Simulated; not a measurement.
## Band-structure calculation, with input and output: AlHO2

System: AlHO2 (8 atoms in the cell).
Method: DFT, PBE, plane waves, PAW, no spin polarisation.

The structure derives from an entry of the Crystallography Open Database. The geometry comes from this level: r2scan-rvv10. Figures and captions count atoms from 1; the log counts them from 0 in places.

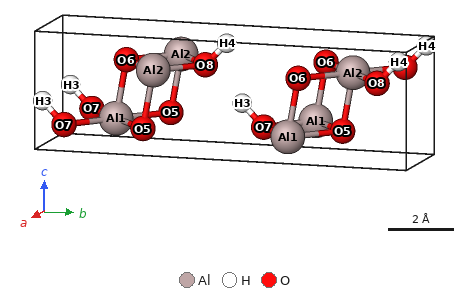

Figure 1. The structure as given in the input (ball-and-stick view of the cell 2 times as large as that of the calculation, set on its symmetry axes, seen slightly off an axis; atoms are numbered from 1 in the order of the input).

Results in brief

```json
{"quantity": "outcome", "value": "converged"}
{"quantity": "space group (tolerance 0.01 Å)", "value": "Cmc2₁ (36)"}
{"quantity": "electrons treated", "value": "32"}
{"quantity": "free energy", "value": "−3384.7980 eV"}
{"quantity": "Fermi energy", "value": "8.165 eV"}
{"quantity": "gap on the k-point mesh", "value": "5.56 eV"}
{"quantity": "pressure", "value": "7.31 GPa"}
{"quantity": "largest force (length of the vector)", "value": "0.363 eV/Å"}
{"quantity": "hardware", "value": "4 threads of Arm Neoverse V1, 24 GiB of memory available, shared host"}
{"quantity": "wall time", "value": "11 s (CPU time 42 s)"}
{"quantity": "peak memory", "value": "0.51 GiB"}
```

Notes

The cell is under a pressure of 7.3 GPa at this level, so it is not at its volume of zero pressure.

Input
```yaml
crystal:
  lattice:
    - [1.4297712343, -5.9920414664, 0.0]
    - [1.4297712343, 5.9920414664, 0.0]
    - [0.0, 0.0, 3.6957348675]
  atoms:
    - { symbol: Al, position: [0.3188809269, 0.6811190731, 0.2277863153] }
    - { symbol: Al, position: [0.6811190731, 0.3188809269, 0.7277863153] }
    - { symbol: H, position: [0.9790557543, 0.0209442457, 0.4163334038] }
    - { symbol: H, position: [0.0209442457, 0.9790557543, 0.9163334038] }
    - { symbol: O, position: [0.7089244845, 0.2910755155, 0.2282581846] }
    - { symbol: O, position: [0.2910755155, 0.7089244845, 0.7282581846] }
    - { symbol: O, position: [0.921385349, 0.078614651, 0.2237220963] }
    - { symbol: O, position: [0.078614651, 0.921385349, 0.7237220963] }
kpoints:
  mp_grid: { grid: [10, 10, 8] }
  band_path:
    path:
      - [[0.0, 0.0, 0.0], [-0.5, 0.5, 0.0], [-0.2642338865125, 0.7357661134875, 0.0]]
      - [[0.2642338865125, 0.2642338865125, 0.0], [0.0, 0.0, 0.0], [0.0, 0.0, 0.5], [0.2642338865125, 0.2642338865125, 0.5]]
      - [[-0.2642338865125, 0.7357661134875, 0.5], [-0.5, 0.5, 0.5], [-0.5, 0.5, 0.0]]
      - [[0.0, 0.0, 0.0], [6.608424858628e-17, 0.5, 0.0], [6.608424858628e-17, 0.5, 0.5], [0.0, 0.0, 0.5], [-0.5, 0.5, 0.5]]
    npoints: 10
hamiltonian:
  xc: pbe
scf:
  occupations: { method: fermi_dirac, width: 0.02 }
  n_extra_bands: 6
output:
  forces: true
  stress: true
  eigenvalues: true
  write_density: true
  write_potential: true
  elf: true
  volumetric_format: npy
```

Run as:
```bash
dft run input.yaml --threads 4 --pin off --max-ram 7372MiB --backend cpu --events-out ev --progress --plain --runs-dir out
```

Output
```
basis.fft_grid_basis auto: the FFT boxes are laid along the combinations [[1, 1, 0], [0, 1, 0], [0, 0, 1]] of the cell's own vectors, 2.860, 6.160 and 3.696 Å long. The dense box has 20×45×25 points. Along the cell's own vectors, as sized, it would have 45×45×25, 2.25 times as many. Of the 4 symmetry operations that the crystal satisfies within crystal.symmetry.tolerance (time reversal apart; of a slab, those that keep its plane) the dense box along the cell's own vectors carries 4, and the one as laid loses 2 of those. basis.fft_grid_basis: typed keeps the cell's own vectors: state it where this run's energies or levels are differenced outside the engine with another run's, or held beside a run that keeps those vectors. Those combinations have planes normal to reciprocal vector 3, as the cell's own vectors have. Each planar average written beside output.write_density, output.write_potential has a row for each plane of the box: 25. The volumetric files lie along those combinations, not along the cell's own vectors: a cube or XSF file states them, and fields.json those of NumPy files.
scf.n_extra_bands = 6 over 16 filled bands (N_el = 32.0): the run solves 22 bands
Engine: dft, aarch64-unknown-linux-gnu
Pseudopotentials: kind: paw
Pseudopotential: Al, paw, valence charge 3, recommended cutoff 420 eV (normal), Al.paw
Pseudopotential: H, paw, valence charge 1, recommended cutoff 420 eV (normal), H.paw
Pseudopotential: O, paw, valence charge 6, recommended cutoff 420 eV (normal), O.paw
Functional definition: PBE
  parameter kappa = 0.804
  parameter beta = 0.06672455060314922
  exchange = pbe_x(kappa = kappa, mu = beta*pi^2/3)
  correlation = pbe_c(beta = beta)
Crystal: 8 atoms, lattice volume = 63.325 Å³
Basis set: ecut = 420 eV, 1229 PW (Γ), FFT grids on a1+a2, a2, a3, exchange–correlation on 40×90×50 points (8 copies of the dense FFT grid, shifted against one another)
Bands: 22, of which v1, the nominal top of the filled ones, is band 16 counted from 1 (15 counted from 0)
Symmetry: 4 space group operations
Space group: Cmc21 (ITA 36), of the structure as read, at distance tolerance 4.0e-5 Å
k-points: 155 of 800 (time reversal used)
Non-local potential: Al, projectors of the file, l = 0: 2, l = 1: 2, l = 2: 1
Non-local potential: H, projectors of the file, l = 0: 2, l = 1: 1
Non-local potential: O, projectors of the file, l = 0: 2, l = 1: 2, l = 2: 1
PAW form: soft (Blöchl's): semilocal exchange-correlation on the pseudo side does not see the compensation charge
PAW one-centre angular grid: Al, 110 points (default); XC on 64 Gauss nodes
PAW one-centre angular grid: H, 110 points (default); XC on 64 Gauss nodes
PAW one-centre angular grid: O, 110 points (default); XC on 64 Gauss nodes
Initial density: superposition of atomic densities (neutral atoms: chi_scale 0, normalization atom), corrected by the library's trained network
Initial wavefunctions: pseudopotential atomic-orbital guess
Functional: x = pbe(κ = 0.804, μ = 0.2195149727645171), c = pbe(β = 0.06672455060314922)
SCF iter   1: F=—  HF=-3384.800083 eV  |F-HF|=—  |Δ(HF+E_count)|=         —  Δρ=2.23e-3  dr2=3.42e-3  ethr=1.77e-3  ⟨swp⟩=6.8  Hψ=18867  notcnv=0
preconditioner: auto → none  [insulator: Δε(μ)=5.497 eV  Ē_g=17.526 eV  σ=0.020 eV  W_gap=1.00  n_scr=14 (ndim 8)  ℏωp=26.4 eV  f_vac=0.032  D(μ)=0.00/eV (n_scr^D=0)  ε∞_Penn≈3.3]
SCF iter   2: F=—  HF=-3384.798097 eV  |F-HF|=—  |Δ(HF+E_count)|=   1.99e-3  Δρ=1.21e-3  dr2=4.16e-4  ethr=1.07e-5  ⟨swp⟩=2.3  Hψ=7807  notcnv=0  defer=245
SCF iter   3: F=—  HF=-3384.798008 eV  |F-HF|=—  |Δ(HF+E_count)|=   8.98e-5  Δρ=5.42e-4  dr2=7.30e-5  ethr=1.30e-6  ⟨swp⟩=2.0  Hψ=5038  notcnv=0  defer=245
SCF iter   4: F=—  HF=-3384.797985 eV  |F-HF|=—  |Δ(HF+E_count)|=   2.22e-5  Δρ=3.04e-4  dr2=2.71e-5  ethr=2.28e-7  ⟨swp⟩=2.1  Hψ=5234  notcnv=0  defer=245
SCF iter   5: F=—  HF=-3384.797987 eV  |F-HF|=—  |Δ(HF+E_count)|=   1.23e-6  Δρ=7.18e-5  dr2=1.29e-6  ethr=8.45e-8  ⟨swp⟩=2.0  Hψ=4981  notcnv=0  defer=245
SCF iter   6: F=-3384.797988 eV  HF=-3384.797988 eV  |F-HF|=9.09e-8  |Δ(HF+E_count)|=   1.12e-6  Δρ=1.91e-5  dr2=9.48e-8  ethr=3.13e-10  ⟨swp⟩=12.5  Hψ=25900  notcnv=0
SCF 1 converged in 6 iterations: F = -3384.797988 eV  dr2 = 9.48e-8
  greatest PAW one-centre occupation: 0.862 electrons in one spin orbital (limit 2), on the O atom at site 7 (counted from 0), in its partial waves of l = 0
```

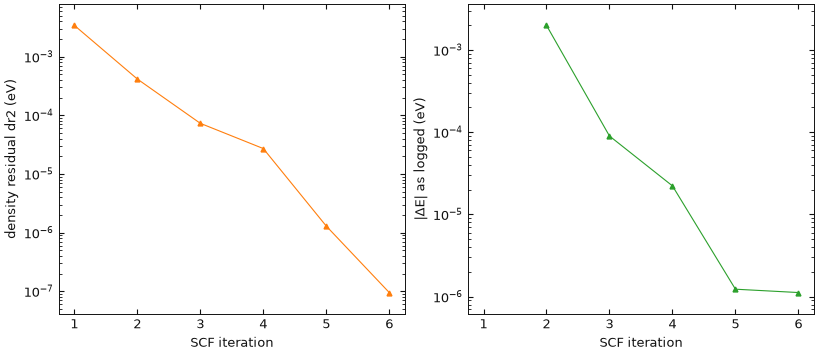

Figure 2. Convergence of the self-consistent field: density residual dr2 and size of the energy change against the SCF iteration. The residual falls at every step.

```
NSCF: frozen V_eff on 114 k-points
SCF converged after 6 iterations
Free energy (F): -3384.797988 eV
Harris-Foulkes:  -3384.797988 eV  (|F-HF|=9.09e-8)
Internal energy: -3384.797988 eV  (E = F + TS)
E sigma→0 (E₀):  -3384.797988 eV
Fermi energy:    8.164718 eV
--- Per-component energies (eV) ---
  E_band       = -51.264018
  E_kinetic    = 797.359712
  E_local      = -1623.404591  (includes V_loc(G=0)·N_el)
  E_nonlocal   = 213.937327
  E_hartree    = 590.922678
  E_xc         = -398.612801
  E_vxc        = -465.956489  (∫ρ·V_xc dr)
  E_paw        = -1571.167574  (= ΣΔE_a)
  E_vpaw       = -155.046584  (= ΣTr[D̂ρ^β])
  E_aug_tail   = 0.007848  (compensation charges beyond the density's cutoff)
  E_ewald      = -1393.840588
  E_smearing   = -0.000000  (= −TS)
  E_closure    = -0.000000  (closes the sum)
  Σ components = -3384.797988   (vs F -3384.797988, Δ=0.00e0)
--- Forces (eV/Å), atoms counted from 1 ---
  atom   1  Al    -0.00000000    -0.01613157     0.00240322
  atom   2  Al     0.00000000     0.01613157     0.00240322
  atom   3  H      0.00000000    -0.24916937     0.26377227
  atom   4  H     -0.00000000     0.24916937     0.26377227
  atom   5  O     -0.00000000     0.14723088     0.00356003
  atom   6  O      0.00000000    -0.14723088     0.00356003
  atom   7  O      0.00000000    -0.04773852    -0.26979652
  atom   8  O     -0.00000000     0.04773852    -0.26979652
  max |Σ_I F_I| component: 1.22e-4 eV/Å
--- Stress (GPa, compression-positive) ---
        6.920835      -0.000000       0.000000
       -0.000000       7.324480       0.000000
        0.000000       0.000000       7.674104
  P = ⅓ Tr σ = 7.3065 GPa (73.065 kbar)
--- Band table (eV; the first three rows and the last of 155) ---
  k-point 0: bands = ["-14.3964", "-12.8622", "-12.7797", "-10.7586", "-1.5143", "-1.0312", "-0.2399", "1.5521", "2.6142", "2.7243", "3.1540", "3.2459", "4.0099", "4.6101", "4.6535", "5.3564", "10.9247", "14.5373", "14.8914", "15.5511", "17.3747", "17.4207"]
  k-point 1: bands = ["-14.3203", "-12.8144", "-12.8034", "-10.8747", "-1.5907", "-1.1505", "-0.2933", "1.9010", "2.3643", "2.7982", "3.2717", "3.5136", "3.9926", "4.3182", "4.5680", "5.2378", "11.2711", "14.7400", "15.0428", "15.3970", "16.8080", "17.5239"]
  k-point 2: bands = ["-14.1047", "-12.9278", "-12.6321", "-11.1843", "-1.8257", "-1.4547", "-0.1099", "2.1235", "2.5550", "3.0086", "3.3423", "3.5411", "3.9475", "4.1083", "4.3685", "4.9162", "12.0913", "15.0707", "15.1025", "15.3183", "16.2709", "17.7151"]
  k-point 154: bands = ["-13.4132", "-13.4132", "-12.0543", "-12.0543", "-1.6310", "-1.6310", "0.5354", "0.5354", "2.8203", "2.8203", "3.4626", "3.4626", "4.0896", "4.0896", "4.7550", "4.7550", "14.2067", "14.2067", "15.4075", "15.4075", "17.1808", "17.1808"]
```

File v_z.tsv
```
# z_ang	v_es[eV]	v_tot[eV]
# format = dft-planar-average/11
# xc	pbe
# density_cutoff_ev	1680
# datasets	Al=:simpson_from_first_knot:soft	H=:simpson_from_first_knot:soft	O=:simpson_from_first_knot:soft
# lattice	1.429771234	-5.992041466	0.000000000
# lattice	1.429771234	5.992041466	0.000000000
# lattice	0.000000000	0.000000000	3.695734868
# sites	8
# site	13	1.429771234	2.170545993	0.841837828
# site	13	1.429771234	-2.170545993	2.689705262
# site	1	1.429771234	-5.741043889	1.538657877
# site	1	1.429771234	5.741043889	3.386525311
# site	8	1.429771234	-2.503768349	0.843581732
# site	8	1.429771234	2.503768349	2.691449165
# site	8	1.429771234	-5.049916969	0.826817552
# site	8	1.429771234	5.049916969	2.674684986
0.000000	6.624139e0	-2.317300e0
0.147829	6.212206e0	-3.010468e0
0.295659	4.447851e0	-5.390671e0
0.443488	2.479603e0	-8.233054e0
0.591318	8.737162e-1	-1.054712e1
0.739147	-1.777507e-1	-1.202672e1
0.886976	-4.087669e-1	-1.234400e1
1.034806	2.408324e-1	-1.141119e1
1.182635	1.424564e0	-9.661398e0
1.330465	2.851446e0	-7.441606e0
1.478294	4.542562e0	-5.016579e0
1.626123	5.758688e0	-3.365753e0
1.773953	6.427932e0	-2.485619e0
1.921782	6.598610e0	-2.451100e0
2.069612	5.446255e0	-4.032488e0
2.217441	3.420700e0	-6.852439e0
2.365270	1.631606e0	-9.469271e0
2.513100	2.525061e-1	-1.141989e1
2.660929	-3.996777e-1	-1.233884e1
2.808758	-1.901192e-1	-1.202644e1
2.956588	8.062719e-1	-1.059283e1
3.104417	2.090347e0	-8.620794e0
3.252247	3.703121e0	-6.185949e0
3.400076	5.243747e0	-4.070153e0
3.547905	6.133069e0	-2.848403e0
```

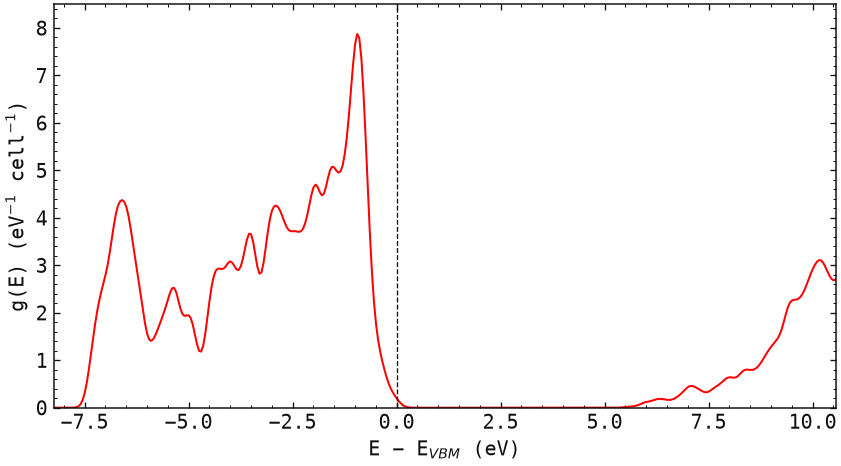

Figure 3. Density of states (the curve is built from the levels of the k mesh with Gaussians 0.3 eV wide, which also blur the band edges), with energies from the valence-band top. There is a gap of 5.56 eV on the k-point mesh. Small ripples come from the finite k-point mesh.

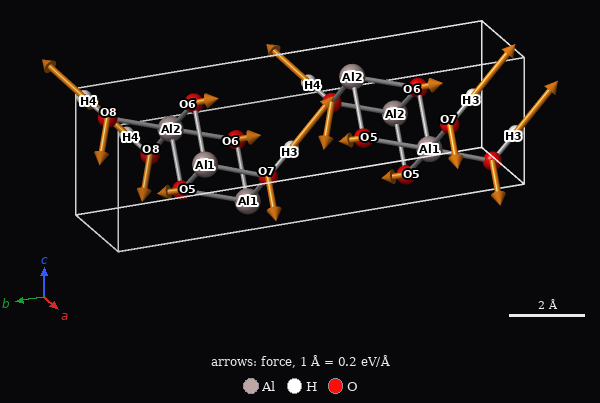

Figure 4. Forces on the atoms as orange arrows (ball-and-stick view of the cell 2 times as large as that of the calculation, set on its symmetry axes, seen at an oblique angle; atoms are numbered from 1 in the order of the input); the smallest are left out. The largest act on H3, H4 (0.36 eV/Å); O7, O8 (0.27 eV/Å); O5, O6 (0.15 eV/Å). The geometry is not a stationary point of this energy.

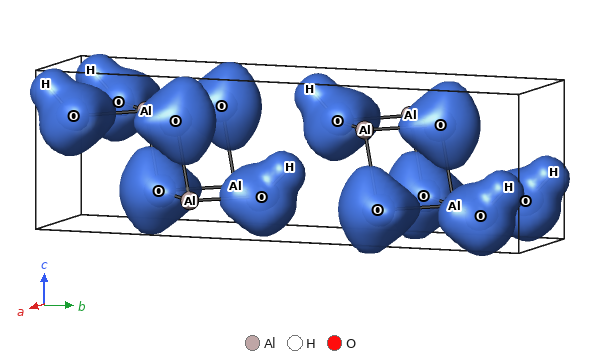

Figure 5. Isosurface of the ELF at 0.7 (blue), seen slightly off an axis. Core shells and regions of very low density are left out. Sticks mark near contacts. The outline is the cell set on symmetry axes. Along the contacts the grid gives the following. O–H (0.99 Å): the ELF climbs to about 0.95 towards the hydrogen, as it does in any bond to H; a covalent bond by its length. Al–O (1.88 Å): the ELF is about 0.80 at the midpoint. The plotted fields are those of the smooth pseudo-waves, so they aren't physical inside the PAW spheres.

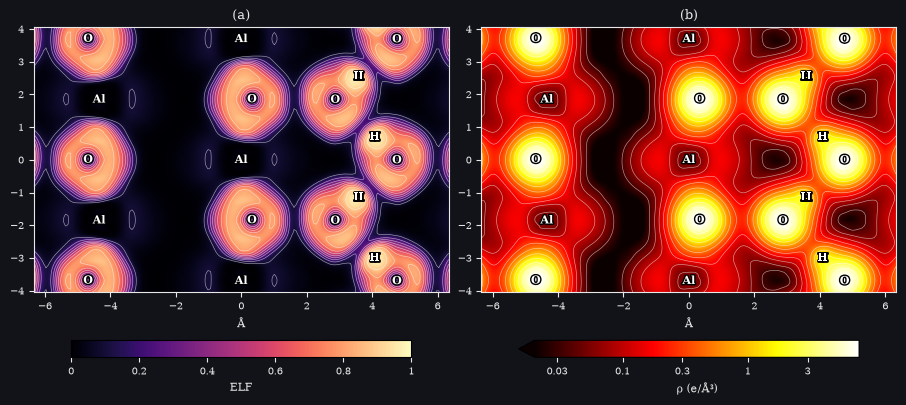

Figure 6. (a) electron localisation function; (b) valence pseudo-density on the (100) plane of the conventional cell. Atoms in the plane: Al, H and O. Al–O (1.88 Å): the density is about 0.61 e/Å³ at the midpoint; the ELF is about 0.80 at the midpoint. Away from the nuclei the density in this plane falls to 0.01 e/Å³ at its lowest.
